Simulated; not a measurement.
The structure in question:

```
Al O
1.0
     0.00000    5.46787    0.00000
    -4.81718    2.73394    0.00000
     0.00000    0.00000   15.77858
Al O
8 12
Direct
  0.67106 0.33537 0.24349
  0.67106 0.33537 0.55336
  0.00643 0.66463 0.24349
  0.00643 0.66463 0.55336
  0.99357 0.33537 0.70830
  0.99357 0.33537 0.39843
  0.32894 0.66463 0.70830
  0.32894 0.66463 0.39843
  0.21932 0.00000 0.72728
  0.21932 0.00000 0.41741
  0.65931 0.44211 0.75651
  0.65931 0.44211 0.44664
  0.10141 0.55789 0.75651
  0.10141 0.55789 0.44664
  0.89859 0.44211 0.60157
  0.89859 0.44211 0.29170
  0.34069 0.55789 0.60157
  0.34069 0.55789 0.29170
  0.78068 0.00000 0.26247
  0.78068 0.00000 0.57234
```

**Summarise the structure in words.**

Its composition is Al₂O₃. With Z = 4, the cell contains 8 Al, 12 O. The numbers of neighbours within bonding distance are Al 3 to 4 (mean 3.8) and O 2 to 3 (mean 2.5). The contacts within bonding distance build Al2O3 layers parallel to (001).

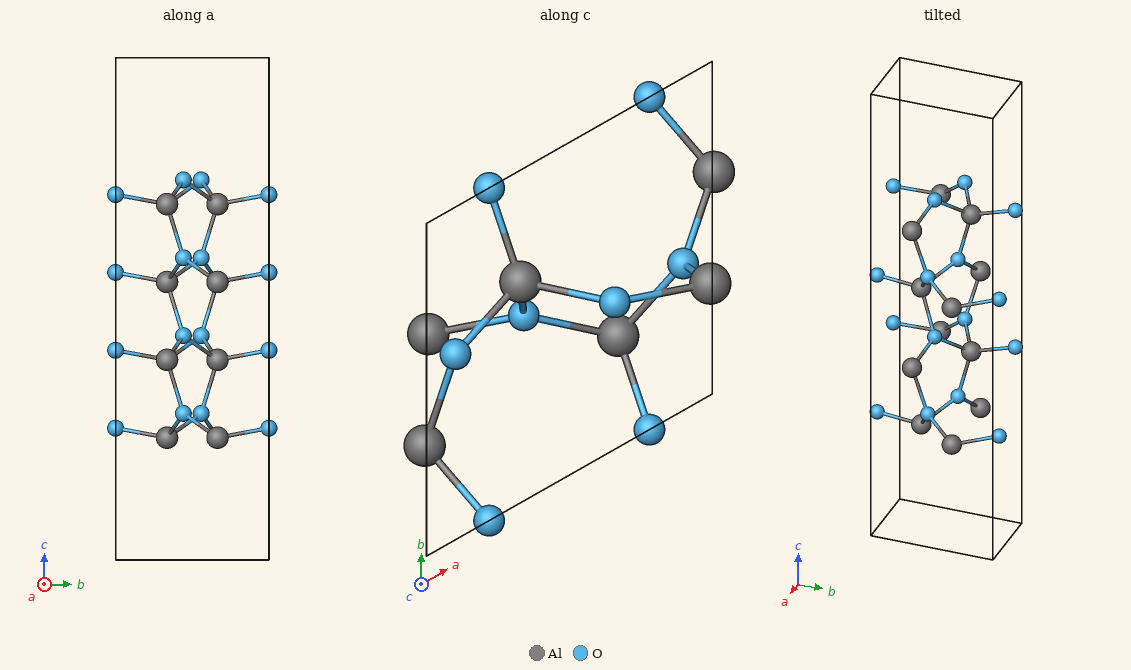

We look at a ball-and-stick model of the crystal along the a axis, along the c axis and slightly off an axis. The wireframe shows the simulation cell. Colours: aluminium grey, oxygen blue.

The structure was taken from a structure listed in the Materials Project. The crystal was then opened or pressed together across a cut. The program was used for an electronic-structure calculation on it.

At this level of theory the cell isn't at rest (force components up to 2.0 eV/Å), so its distances can differ from those at equilibrium, the more so the softer the solid.

Run time: the LDA single point behind this (20 atoms in its input) took 81 s (wall time) on 2 threads of Intel Xeon at 2.5 GHz (Skylake/Cascade Lake), with a peak memory of 0.97 GiB. Launch command: `dft run input.yaml --threads 2 --pin off --max-ram 5120MiB --backend cpu --events-out ev --progress --plain --runs-dir out`. The host was shared with other jobs. The program was a development build.
